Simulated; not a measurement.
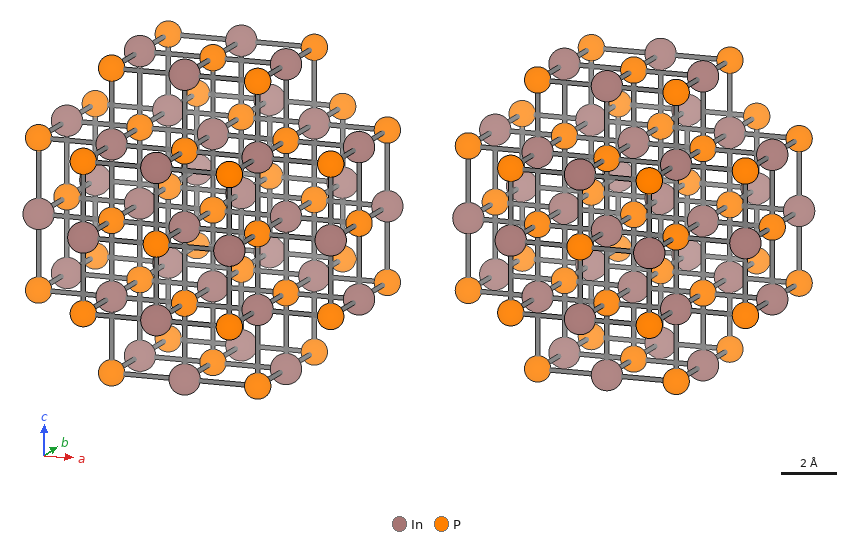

Two geometries of crystalline InP (set up in Fm-3m) (coarse preliminary run), drawn at one scale. One is the start of a relaxation, the other its converged end. The picture is a ball-and-stick view of the conventional cell (4 times the calculation's cell), seen slightly off an axis. Lengths and directions refer to the drawn axes.

Theory: DFT LDA, scalar-relativistic, plane waves, PAW. (plane-wave cutoff 420 eV; k-point mesh 6 × 6 × 6; occupations gaussian; smearing width 0.1 eV; no spin polarisation; cell and atoms relaxed; force threshold 0.05 eV/Å; at most 80 steps)

Question: Which one is relaxed?

Answer: The right one is the relaxed one. The atoms keep their places relative to the cell (all moves are under 0.005 Å). Cell: a = b = c 5.710 → 5.415 Å (−5.2 %). Volume −14.7 %. Among the contacts that change: In–P 2.855 → 2.708 Å. The space group stays Fm-3m (No. 225). The energy falls by 117 meV per atom in 2 accepted moves (3 points after the start). All forces vanish by symmetry, so only the cell relaxes. Pressure: −9.47 GPa at the start and 0.22 GPa at the end. The SCF was repeated once at an unchanged geometry on a basis and grid sized afresh for the cell, which shifted the energy by 0.5 meV per atom at most.

Time and hardware: a run of the LDA cell relaxation behind this (2 atoms in its input) took 7.3 s on one thread of Intel Xeon at 2.5 GHz (Skylake/Cascade Lake), with a peak memory of 0.32 GiB. The command was `dft run input.yaml --threads 1 --pin off --max-ram 3072MiB --backend cpu --events-out ev --progress --plain --runs-dir out`. The host was shared with other jobs. The program was a development build.
